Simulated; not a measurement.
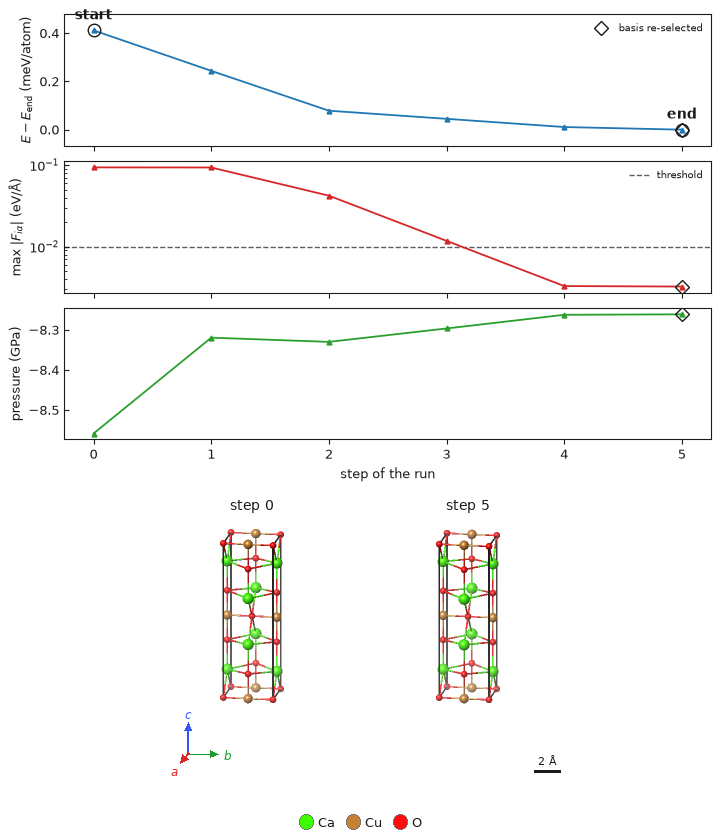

First and last geometry of a relaxation of a crystal of Ca2CuO3 (built on the Ca2CuO3-type type), with the history of the run. The picture is a ball-and-stick view of the conventional cell (2 times the calculation's cell), seen slightly off an axis. Lengths and directions refer to the drawn axes.

Case: volume × 1.100.

Level of theory: DFT PBE, scalar-relativistic, plane waves, PAW. Set-up: plane-wave cutoff 420 eV; k-point mesh 12 × 12 × 12; occupations gaussian; smearing width 0.05 eV; collinear spin; cell relaxed at fixed volume; force threshold 0.01 eV/Å; at most 40 steps.

**Read the history and describe the run.**

It converged. The largest moves relative to the cell, 0.005 Å, are those of O atoms. By element the largest moves are O 0.005 Å, Ca 0.002 Å. Cu stays in place. The drawn cell changes at constant volume: a 3.436 → 3.452 Å (+0.5 %), b 3.943 → 3.946 Å (+0.1 %), c 12.453 → 12.388 Å (−0.5 %). Near-neighbour distances that change, for instance: Ca–Ca 3.436 → 3.452 Å, Cu–O 1.991 → 1.975 Å, Ca–O 2.619 → 2.625 Å, Ca–O 2.382 → 2.377 Å. The space group stays Immm (No. 71). After 4 accepted moves (5 points after the start) the energy has fallen by 0.4 meV per atom. The largest force component goes from 0.094 to 0.0032 eV/Å. The pressure goes from −8.56 to −8.26 GPa. At 1 point the geometry stayed and the basis and grid were re-selected for the new cell (energy shift of less than 0.05 meV per atom at most each time). Cost: 3.6 min on 4 threads of Arm Neoverse V2, with other jobs on the host, peak memory 1.3 GiB.

```csv
step,"E − E(0), meV/atom","largest force component, eV/Å","pressure, GPa",note
0,0.00,0.0940,-8.56,
1,-0.17,0.0937,-8.32,
2,-0.33,0.0423,-8.33,
3,-0.37,0.0118,-8.30,
4,-0.40,0.0033,-8.26,
5,-0.41,0.0032,-8.26,"same geometry, new basis"
```
